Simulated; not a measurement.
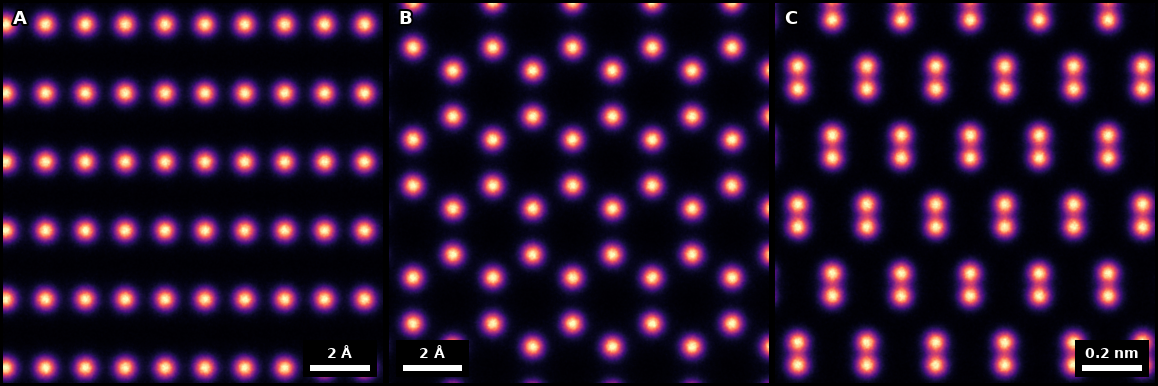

Three views of Pt (P6_3/mmc, No. 194) along different zone axes. Simulation: incoherent imaging, intensity Z^1.8 per atom, probe width 0.56 Å, thin sample. The probe carries 25 % of its weight in a tail 2.5 times as wide. Shot noise was added. Atomic positions: the geometry relaxed with DFT PBEsol, scalar-relativistic, plane waves, PAW.

```cif
data_structure
_symmetry_space_group_name_H-M 'P 1'
_symmetry_Int_Tables_number 1
_cell_length_a 2.7273
_cell_length_b 2.7273
_cell_length_c 4.6990
_cell_angle_alpha 90.000
_cell_angle_beta 90.000
_cell_angle_gamma 120.000
_cell_volume 30.27
loop_
_atom_site_label
_atom_site_type_symbol
_atom_site_fract_x
_atom_site_fract_y
_atom_site_fract_z
_atom_site_occupancy
Pt1 Pt 0.66667 0.33333 0.75000 1
Pt2 Pt 0.33333 0.66667 0.25000 1
```

Match the panels to the zone axes [001], [101] and [210].

Answer. A is [210]: projected cell 1.36 × 2.35 Å, 90°, plane group p2mm. B is [001]: projected cell 2.73 × 2.73 Å, 120°, plane group p6mm. C is [101]: projected cell 2.36 × 2.64 Å, 117°, plane group c2mm.

Timing: the PBEsol cell relaxation behind this (2 atoms in its input) took 38 s of wall time on one thread (processor not recorded). The program was a development build.
